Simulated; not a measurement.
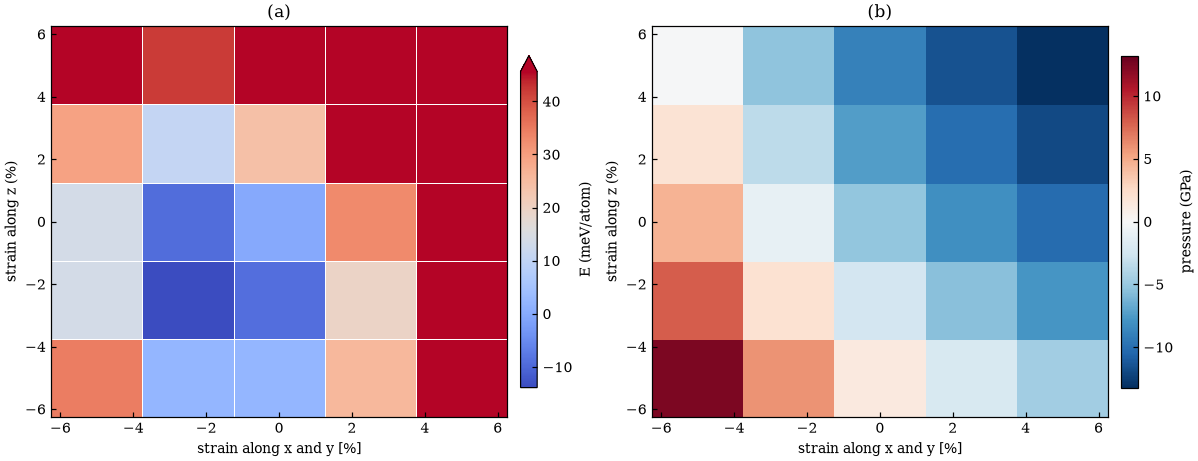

BaO2 (I4/mmm, No. 139; 3 atoms in the cell). The cell is strained homogeneously, by one strain along x and y and another along z, with fractional coordinates fixed (x along [1 0 0], z along [0 0 1] of the conventional cell). First axis: strain along x and y. Second axis: strain along z. The grid has 5 × 5 points. All energies are given in meV/atom relative to the unstrained cell. The reference cell is the one listed in the database, not relaxed at this level. Level of theory: DFT LDA, scalar-relativistic, plane waves, PAW. Settings: cutoff 420 eV, k-mesh 10×10×10, gaussian smearing 0.05 eV, no spin polarisation.

Panel (a) is the energy; panel (b) is the computed pressure, in GPa.

The picture shows one coloured cell a grid point, one colour for all values above the top of the scale.

> How does the pressure vary over the map, and what is it at the lowest grid point?

It runs from −13.2 GPa at strain along x and y = 5.0 %, strain along z = 5.0 % to 12.4 GPa at strain along x and y = −5.0 %, strain along z = −5.0 %. At the lowest grid point, strain along x and y = −2.5 %, strain along z = −2.5 %, it is 2.0 GPa.

| strain along z ↓, strain along x and y → | −5.0 | −2.5 | 0.0 | 2.5 | 5.0 |
| --- | --- | --- | --- | --- | --- |
| 5.0 | −0.2 | −5.3 | −9.0 | −11.5 | −13.2 |
| 2.5 | 1.9 | −3.5 | −7.3 | −10.1 | −11.9 |
| 0.0 | 4.6 | −1.1 | −5.2 | −8.1 | −10.1 |
| −2.5 | 8.0 | 2.0 | −2.4 | −5.5 | −7.8 |
| −5.0 | 12.4 | 6.0 | 1.3 | −2.2 | −4.6 |
